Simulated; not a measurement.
System: C, space group Fd-3m (No. 227).

The given structure:
```xyz
8
Lattice="3.5603 0.0000 0.0000 0.0000 -3.5603 0.0000 0.0000 0.0000 -3.5603" Properties=species:S:1:pos:R:3 pbc="T T T"
C     1.7801    0.0000    0.0000
C     0.0000   -1.7801    0.0000
C     0.0000    0.0000   -1.7801
C     1.7801   -1.7801   -1.7801
C     2.6702   -2.6702   -2.6702
C     0.8901   -0.8901   -2.6702
C     0.8901   -2.6702   -0.8901
C     2.6702   -0.8901   -0.8901
```

How it was computed, with an electronic-structure code: one atom of a crystal moved along a line, all else fixed, by plane-wave density functional theory with PAW datasets, free energies less that of the undisturbed cell; scalar-relativistic. Level: r2SCAN, no spin polarisation.

wave cutoff 500 eV; k mesh 6×6×6; occupations Gaussian; smearing width 0.05 eV; k shift (0, 0, 0) (mesh steps); start relaxed; moved atom 1; direction (0.5774, 0.5774, 0.5774) (Cartesian unit vector).

What does the calculation give for the energy change and force along the direction (sum over moved atoms) against displacement? The displacement takes the values −0.20, −0.16, −0.12, −0.08, −0.04, 0.00, 0.08, 0.12, 0.16, 0.20 Å.

The energy rises on both sides of the starting structure, which is therefore the lowest of these points. The energy change is 0.79 eV/cell at displacement −0.20 Å and 1.10 eV/cell at 0.20 Å; the lowest computed point is at displacement 0.00 Å (0.00 eV/cell), and no other minimum shows. The force along the direction (sum over moved atoms) falls from 7.3 eV/Å at displacement −0.20 Å to −12.1 eV/Å at 0.20 Å, and changes sign near 0.00 Å. The harmonic force constant k (E = k x²/2 near the start) is 46.1 eV/Å².

```tsv
displacement (Å)	energy change (eV/cell)	force along the direction (sum over moved atoms) (eV/Å)
-0.20	0.79	7.3
-0.16	0.52	6.1
-0.12	0.30	4.8
-0.08	0.14	3.4
-0.04	0.04	1.8
0.00	0.00	0.0
0.08	0.16	-4.1
0.12	0.37	-6.5
0.16	0.68	-9.1
0.20	1.10	-12.1
```

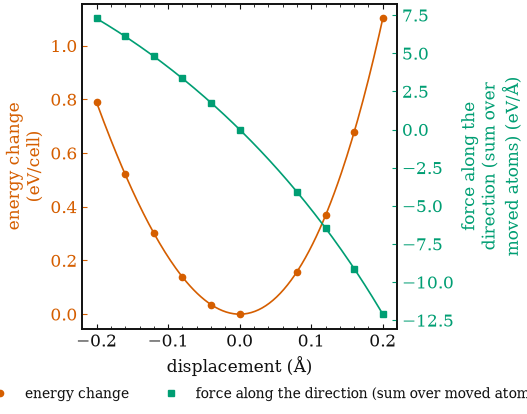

Timing: 10 of the runs behind this (r2SCAN single point; inputs of 8 atoms) needed 1.6 to 3.8 s of wall time each (median 3.5 s), on one thread of Intel Xeon 6975P-C (Granite Rapids). Launch command: `dft run input.yaml --threads 1 --pin off --max-ram 2560MiB --backend cpu --events-out ev --progress --plain --runs-dir out`. The hosts were shared, and the program was a development build.
